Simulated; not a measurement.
System: a slab cut from ZrSi₂ (slab content Zr₁₀Si₂₀), space group Cmcm (No. 63).

Starting cell:
```yaml
crystal:
  lattice:
    - [1.83710, -7.28290, 0.00000]
    - [1.83710, 7.28290, 0.00000]
    - [0.00000, 0.00000, 3.65680]
  atoms:
    - { symbol: Zr, position: [0.89528, 0.10472, 0.75000] }
    - { symbol: Zr, position: [0.10472, 0.89528, 0.25000] }
    - { symbol: Si, position: [0.55396, 0.44604, 0.75000] }
    - { symbol: Si, position: [0.44604, 0.55396, 0.25000] }
    - { symbol: Si, position: [0.25023, 0.74977, 0.75000] }
    - { symbol: Si, position: [0.74977, 0.25023, 0.25000] }
```

Computed with an electronic-structure code: spacing and rumpling of the atomic planes of a slab cut from the relaxed bulk cell along the Miller plane (conventional indices), bottom to top, after all atoms relax, plane waves with PAW datasets, Γ-centred k mesh. Level: PBEsol, no spin polarisation.

space group in which the indices count 63; Miller index h 1; Miller index k 1; Miller index l 1; top plane Si; bottom plane ZrSi; planes 15; surface cell (1, 1); slab thickness as cut 11.98 Å; vacuum 15 Å; surface area 38.35 Å²; surface a 5.184 Å; surface b 7.511 Å; surface angle 100 °; slab atoms 30; wave cutoff 420 eV; k mesh 7×5×1; occupations Gaussian; smearing width 0.1 eV; boundary dipole corrected.

What does the calculation give for the spacing change of each pair of planes? The cases: 1–2; 2–3; 3–4; 4–5; 5–6; 6–7; 7–8; 8–9; 9–10; 10–11; 11–12; 12–13; 13–14; 14–15.

The least value, −0.276 Å, is that of 14–15, and the largest, 0.265 Å, that of 12–13.

| pair of planes | spacing change (Å) | spacing to next (Å) | content of the two planes |
| --- | --- | --- | --- |
| 1–2 | −0.051 | 0.820 | ZrSi and ZrSi |
| 2–3 | −0.007 | 0.833 | ZrSi and Si2 |
| 3–4 | 0.064 | 0.904 | Si2 and ZrSi |
| 4–5 | −0.001 | 0.870 | ZrSi and ZrSi |
| 5–6 | −0.055 | 0.786 | ZrSi and Si2 |
| 6–7 | 0.060 | 0.900 | Si2 and ZrSi |
| 7–8 | −0.008 | 0.863 | ZrSi and ZrSi |
| 8–9 | −0.042 | 0.799 | ZrSi and Si2 |
| 9–10 | 0.051 | 0.891 | Si2 and ZrSi |
| 10–11 | 0.029 | 0.900 | ZrSi and ZrSi |
| 11–12 | −0.105 | 0.736 | ZrSi and Si2 |
| 12–13 | 0.265 | 1.106 | Si2 and ZrSi |
| 13–14 | −0.153 | 0.718 | ZrSi and ZrSi |
| 14–15 | −0.276 | 0.565 | ZrSi and Si2 |

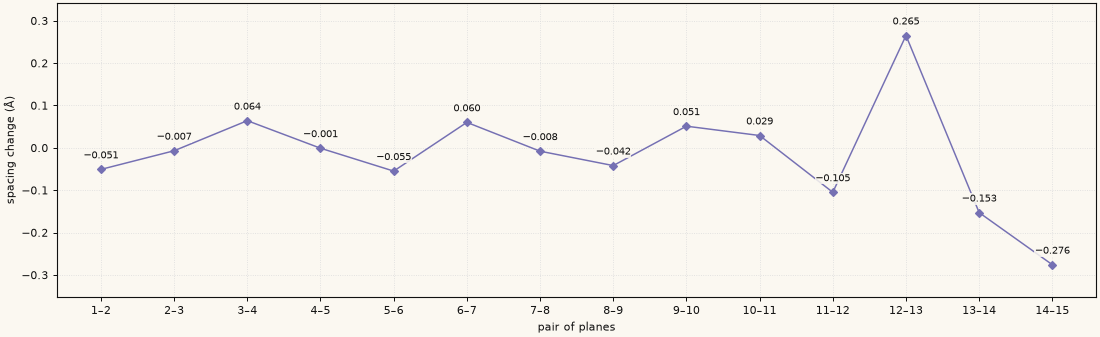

Note: coarse k mesh; k mesh lowers the symmetry; xc potential rough in thin density.

Wall-clock times: PBEsol single point (2 runs, 6 to 30 atoms), 7 s to 2.5 min each on 4 threads of Arm Neoverse V2; PBEsol cell relaxation (6 atoms), 9 min on one thread of Intel Xeon at 2.5 GHz (Skylake/Cascade Lake); PBEsol relaxation (30 atoms), 17 min on 4 threads of Arm Neoverse V2. Launch command of the longest: `dft run input.yaml --threads 4 --pin off --max-ram 10240MiB --backend cpu --events-out ev --progress --plain --runs-dir out`. Each time covers all that its run computed. The hosts were shared, and the program was a development build.
